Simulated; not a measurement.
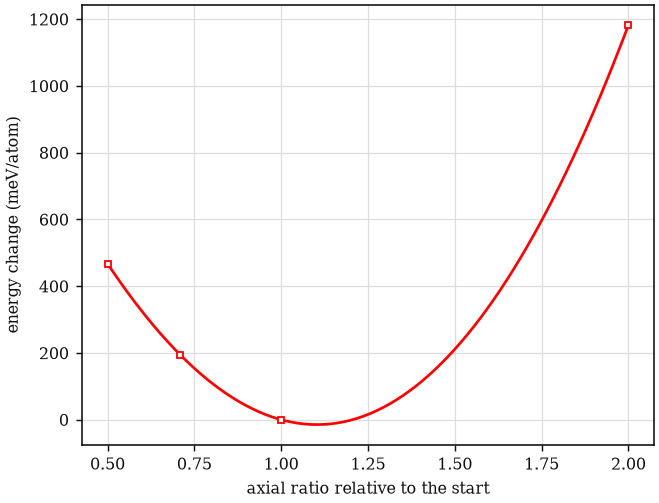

Plotted: energy change against relative axial ratio for CuO, space group Fm-3m (No. 225).

The given structure:
```yaml
crystal:
  lattice:
    - [0.00000, 2.11656, 2.11656]
    - [2.11656, 0.00000, 2.11656]
    - [2.11656, 2.11656, 0.00000]
  atoms:
    - { symbol: Cu, position: [0.00000, 0.00000, 0.00000] }
    - { symbol: O, position: [0.50000, 0.50000, 0.50000] }
```

How it was computed, with an electronic-structure code: deformation of a crystal at fixed volume, lengths along the axis scaled against those across it, fractional coordinates fixed, by plane-wave density functional theory with PAW datasets, free energies less that of the undisturbed cell, pressure positive in compression; scalar-relativistic. Level: PBE, no spin polarisation.

- wave cutoff: 420 eV
- k mesh: 22×22×22
- occupations: Gaussian
- smearing width: 0.15 eV
- k shift: (0, 0, 0) (mesh steps)
- start: as given
- path: trigonal
- axis direction: (0.5774, 0.5774, 0.5774) (Cartesian unit vector)

From this curve and the settings, what does the calculation give for the pressure at the same points?

The pressure rises from −5.5 GPa at relative axial ratio 0.50 to 8.3 GPa at 2.00, and changes sign near 0.9.

```
axial ratio relative to the start  pressure (GPa)
                             0.50            -5.5
                             0.71            -2.9
                             1.00             1.5
                             2.00             8.3
```

Caveats: no spin polarisation, a magnetic state may lie lower; reference crystal is not relaxed.

Cost: 4 of the runs behind this (PBE single point; inputs of 2 atoms) took 5.9 to 20 s of wall time each, on one thread (processor not recorded). The program was a development build.
